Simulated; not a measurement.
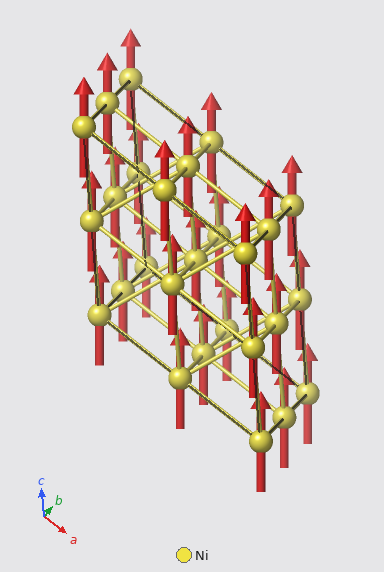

A ball-and-stick rendering, viewed slightly off an axis. The box is the simulation cell; atoms on or close to its faces, edges and corners are drawn wherever they repeat. Arrows are the site magnetic moments above 0.25 μB; longer means larger, and red and blue are up and down (without spin-orbit coupling the axis itself is arbitrary).

This is the state reached for Ni. Electronic-structure method: unnamed code, DFT PBEsol, scalar-relativistic, plane waves, PAW. Parameters: a cutoff energy of 420 eV, the zone sampled with 16×16×16 points, Gaussian smearing of 0.15 eV, collinear spins.

What order do the moments form, and how large are they?

Answer. Ferromagnetic (within this cell). Site moments: 8 Ni +0.5 μB. The net spin moment of the whole cell is 4.2 μB.

The initial geometry was a structure listed in the Materials Project. Earlier steps of the study may have refined or changed the cell and positions. It was run through an electronic-structure code as a DFT input.

Time and hardware: the PBEsol single point behind this (8 atoms in its input) took 3.1 min (wall time) on one thread of virtual AMD Turin (Zen 5), with a peak memory of 1.7 GiB. The host was shared with other jobs. The program was a development build.
